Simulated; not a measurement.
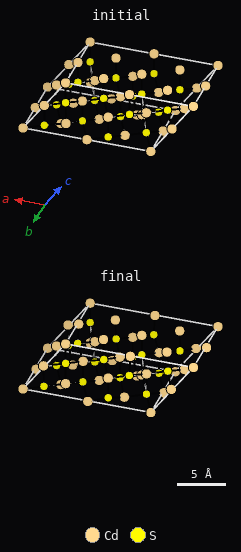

The structure of a defect cell of composition Cd$_{9}$S$_{8}$ before (top) and after (bottom) a relaxation, at one scale.

Style: ball-and-stick. Shown: the conventional cell (2 times the calculation's cell), from a free direction. Lengths and directions refer to the drawn axes.

Case: Cd interstitial, charge +0, atoms relaxed.

Theory: DFT PBEsol, scalar-relativistic, plane waves, PAW.

Input
```yaml
crystal:
  lattice:
    - [0.0, 5.8238935687, -5.8238935687]
    - [5.8238935687, 5.8238935687, 0.0]
    - [5.8238935687, 0.0, -5.8238935687]
  atoms:
    - { symbol: Cd, position: [0.5, 0.5, 0.0] }
    - { symbol: Cd, position: [0.5, 0.0, 0.0] }
    - { symbol: Cd, position: [1.0, 0.5, 0.0] }
    - { symbol: Cd, position: [1.0, 0.0, 0.0] }
    - { symbol: Cd, position: [0.5, 0.5, 0.5] }
    - { symbol: Cd, position: [0.5, 0.0, 0.5] }
    - { symbol: Cd, position: [1.0, 0.5, 0.5] }
    - { symbol: Cd, position: [1.0, 0.0, 0.5] }
    - { symbol: S, position: [0.375, 0.375, 0.375] }
    - { symbol: S, position: [0.375, 0.875, 0.375] }
    - { symbol: S, position: [0.875, 0.375, 0.375] }
    - { symbol: S, position: [0.875, 0.875, 0.375] }
    - { symbol: S, position: [0.375, 0.375, 0.875] }
    - { symbol: S, position: [0.375, 0.875, 0.875] }
    - { symbol: S, position: [0.875, 0.375, 0.875] }
    - { symbol: S, position: [0.875, 0.875, 0.875] }
    - { symbol: Cd, position: [0.7499577476, 0.7433773376, 0.7395836674] }
basis:
  ecutwfc: 420
  xc_grid: 2
kpoints:
  mp_grid: { grid: [2, 2, 2], shift: [0.0, 0.0, 0.0] }
hamiltonian:
  xc: pbesol
scf:
  occupations: { method: gaussian, width: 0.02 }
output:
  forces: true
  stress: false
  eigenvalues: true
  write_density: true
  write_potential: true
  elf: true
  volumetric_format: npy
relax:
  adjacent_minimum: "off"
  f_tol: 0.02
  max_steps: 60
```

Launched with:
```bash
dft run input.yaml --threads 4 --pin off --max-ram 8192MiB --backend cpu --events-out ev --progress --plain --runs-dir out
```

Q: What changed between the two?

A: The largest move is that of Cd7, 0.12 Å along [−1 0 −1]. Largest moves by element: Cd 0.12 Å, S 0.06 Å. The cell stays as it was. Near-neighbour distances that change, for instance: Cd7–Cd17 2.814 → 3.016 Å, Cd6–Cd17 2.853 → 3.018 Å, Cd1–Cd17 2.875 → 3.019 Å, S12–Cd17 2.454 → 2.574 Å. Bond angles that change, for instance: S10–Cd2–S13 109.5° → 114.7°, S12–Cd17–S15 113.2° → 109.7°, S14–Cd17–S16 105.8° → 109.2°. After 3 geometry steps the energy has fallen by 0.492 eV per cell of the calculation. Largest force component: 1.3 eV/Å at the start, 0.0025 eV/Å at the end.

Limits of the set-up: the k-point mesh may be coarse for a cell with partly filled bands; the periodic images lie only 8.2 Å apart, so the values are limited by the cell's size.

Time and hardware: the PBEsol relaxation behind this (17 atoms in its input) took 21 s of wall time on 4 threads of Intel Xeon 6975P-C (Granite Rapids), with a peak memory of 1.4 GiB. The host was shared with other jobs. The program was a development build.
